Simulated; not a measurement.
WS$_{2}$: several calculations on one system

**1. Relaxation**

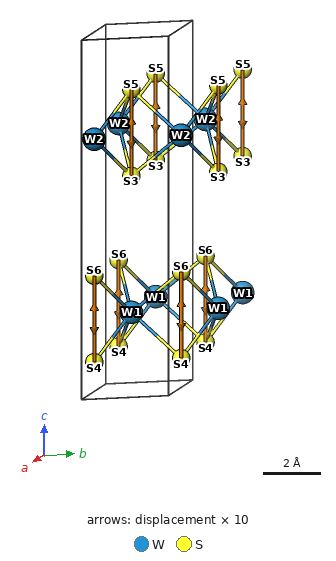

A relaxation of crystalline WS$_{2}$ (set up in P6_3/mmc). The starting structure is drawn; orange arrows show the displacements (the part carried along by the change of the cell is left out), magnified 10 times.

Style: ball-and-stick. Shown: the cell of the calculation, repeated 2 × 2 × 1 with one cell outlined, slightly off an axis.

Level of theory: DFT PBE, scalar-relativistic, plane waves, PAW. (plane-wave cutoff 420 eV; k-point mesh 12 × 12 × 2; occupations gaussian; smearing width 0.02 eV; no spin polarisation; cell and atoms relaxed; force threshold 0.005 eV/Å; at most 80 steps)

> Which element moves most?

Sulfur: up to 0.22 Å, against 0.00 Å for tungsten.

> Describe the change and its energy.

The largest moves relative to the cell, 0.22 Å, are those of S3, S4, S5 and S6. S3 goes along +c. W stays in place. Cell: a = b 3.184 → 3.188 Å (+0.1 %), c 12.978 → 14.871 Å (+14.6 %). Volume +14.8 %. Near-neighbour distances that change, for instance: W1–S4 2.411 → 2.420 Å. The space group stays P6_3/mmc (No. 194). Over 10 accepted moves (12 points after the start) the energy falls by 6.6 meV per atom. The largest force component goes from 0.2 to under 0.0001 eV/Å. Pressure: 1.76 GPa at the start and 0.00 GPa at the end. The SCF was repeated twice at an unchanged geometry on a basis and grid sized afresh for the cell, which shifted the energy by 0.6 meV per atom at most. The run took 3.5 min on 1 thread of AMD EPYC (Zen 3) (shared host), peak memory 0.48 GiB.

Limits of the set-up: without a dispersion correction the spacing of layers or molecules that only dispersion holds together is unreliable.

**2. Series**

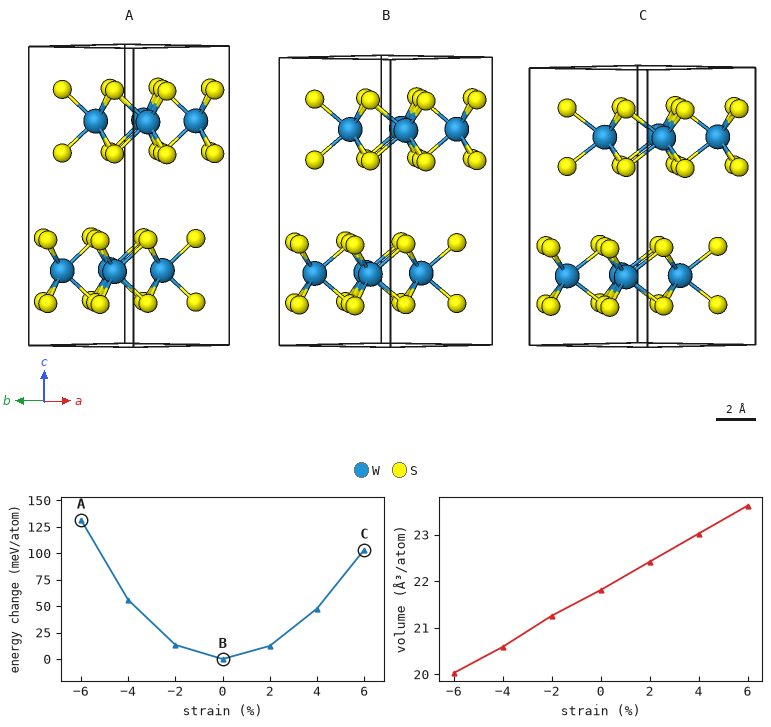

Members of a series of calculations on solid WS$_{2}$ (set up in P6_3/mmc), marked on the first curve. Style: ball-and-stick. Shown: the cell of the calculation, repeated to show the pattern, from a free direction.

Method: DFT PBE, scalar-relativistic, plane waves, PAW. (plane-wave cutoff 420 eV; k-point mesh 12 × 12 × 2; occupations gaussian; smearing width 0.02 eV; no spin polarisation)

Q: Which kind of strain is it, and how does the structure respond?

A: Biaxial strain in the a–b plane, c and atoms relaxed. A (strain −6.0 %): energy change 132 meV/atom, volume 20.03 Å³ per atom. B (strain 0.0 %): energy change 0.0 meV/atom, volume 21.81 Å³ per atom. C (strain 6.0 %): energy change 103 meV/atom, volume 23.62 Å³ per atom. The rest compares A with C. The drawn cell changes as follows: a = b 5.993 → 6.758 Å (+12.8 %), c 15.456 → 14.334 Å (−7.3 %); the volume changes by +17.9 %. Among the bonded contacts that change: S–W 2.386 → 2.467 Å.

Limits of the set-up: without a dispersion correction the spacing of layers or molecules that only dispersion holds together is unreliable.

**3. Series**

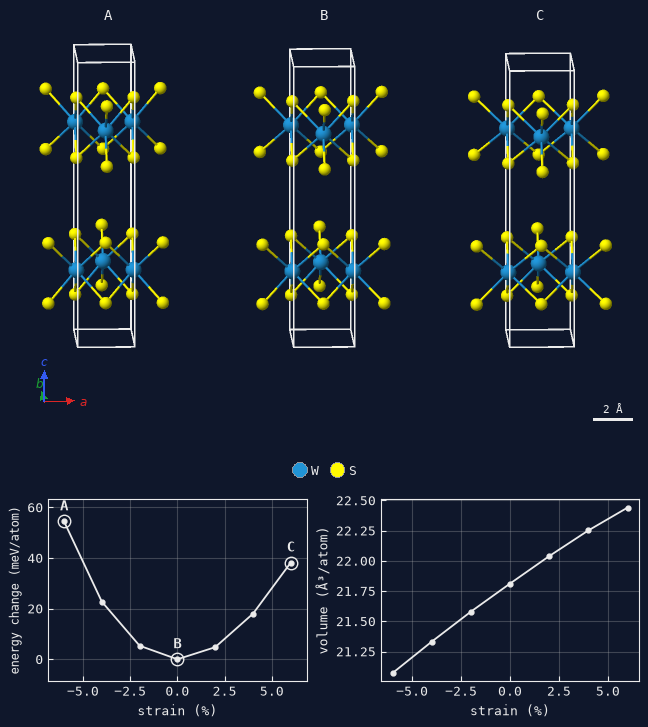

Members of a series of calculations on a crystal of WS$_{2}$ (set up in P6_3/mmc), marked on the first curve. Style: ball-and-stick. Shown: the conventional cell (2 times the calculation's cell), from a free direction. Lengths and directions refer to the drawn axes.

Method: DFT PBE, scalar-relativistic, plane waves, PAW. Set-up: plane-wave cutoff 420 eV; k-point mesh 12 × 12 × 2; occupations gaussian; smearing width 0.02 eV; no spin polarisation.

### Describe the series.

Uniaxial strain along a; b, c and atoms relaxed. A (strain −6.0 %): energy change 54.5 meV/atom, volume 21.07 Å³ per atom. B (strain 0.0 %): energy change 0.0 meV/atom, volume 21.81 Å³ per atom. C (strain 6.0 %): energy change 38.2 meV/atom, volume 22.44 Å³ per atom. The rest compares A with C. Cell: a 2.997 → 3.379 Å (+12.8 %), b 5.590 → 5.441 Å (−2.7 %), c 15.095 → 14.648 Å (−3.0 %). Volume +6.5 %. Some distances before and after: S–W 2.389 → 2.454 Å, S–W 2.438 → 2.402 Å.

Limits of the set-up: without a dispersion correction the spacing of layers or molecules that only dispersion holds together is unreliable.
